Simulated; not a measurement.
The structure in question:

```xyz
3
Lattice="4.5674 0.0000 0.0000 -2.2837 3.9555 0.0000 0.0000 0.0000 2.8262" Properties=species:S:1:pos:R:3 pbc="T T T"
Ti    0.0000    0.0000    0.0000
Ti    0.0000    2.6370    1.4131
Ti    2.2837    1.3185    1.4131
```

**Characterise the structure given above.**

The element is titanium. Space group P6/mmm (No. 191), lattice primitive hexagonal. It belongs to the family called ω phase (AlB₂-like). The cell holds three atoms. By contacts within bonding range, the coordination numbers are Ti 2 to 5 (mean 4.0). Some metal-metal contacts may not be counted.

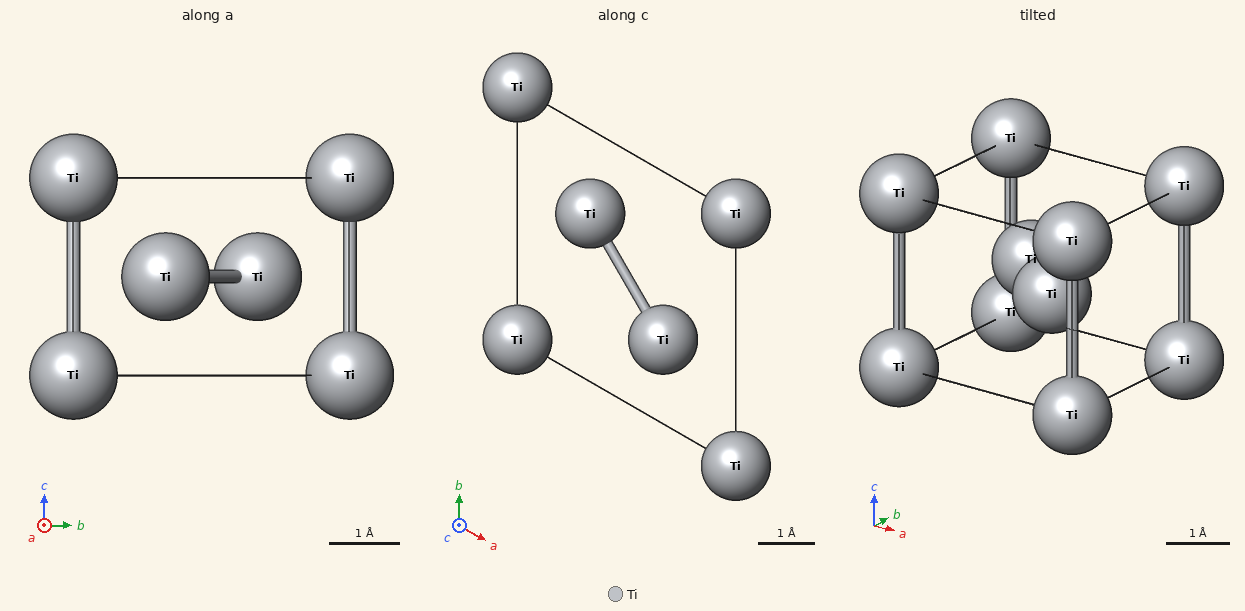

A ball-and-stick rendering, viewed along the a axis, along the c axis and slightly off an axis. One conventional unit cell is framed, with atoms on its boundary repeated.

The initial geometry was a structure listed in the Materials Project. Earlier steps of the study, as a rule a relaxation of our own, may have changed the cell and positions, so they can lie some per cent off the listed ones. It went into a calculation with the program.

Run time: a run of the PBE single point behind this (3 atoms in its input) took 0.41 s of wall time on 4 threads of Intel Xeon 6975P-C (Granite Rapids), with a peak memory of 0.48 GiB. The host was shared, so the time is rough. The program was a development build.
